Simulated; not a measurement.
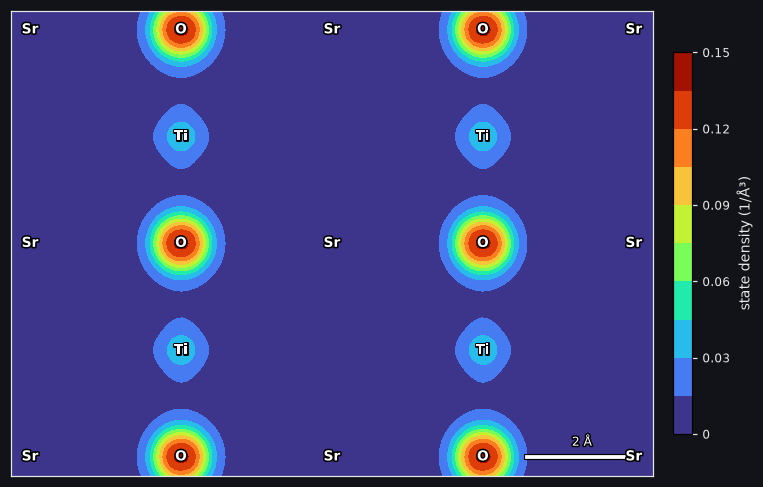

*SrTiO3. Density of the Kohn–Sham states from −4.9 to 0.0 eV about the valence-band maximum (the whole upper valence band), scaled to one electron a cell: a map on the (010) plane of the conventional cell.*

Space group I4/mcm; the calculation finds a residual pressure of about 7 GPa at this fixed cell. Effective Hubbard U: 4.0 eV on Ti d.

These are results of an electronic-structure code, DFT PBE+U, scalar-relativistic, plane waves, PAW, not measurements.

Core electrons are frozen (PAW), so the fields are smoothed inside the atomic spheres.

Question: Describe these states.

Answer: Projected on a minimal set of atomic orbitals (Löwdin), they are O 2p (85 %) and Ti 3d (10 %).
In space (atomic cells sized by Bader volumes) the density divides as O about 90 %, Ti about 10 % and Sr little.
It nearly vanishes midway along the shortest O–Sr contact.
The group holds 36 electrons when full, in the cell of the calculation (10 atoms).

Cost of the run: 7.5 s on 2 threads of Intel(R) Xeon(R) Platinum 8259CL CPU @ 2.50GHz (Skylake/Cascade Lake), with other jobs on the host, peak memory 0.62 GiB.
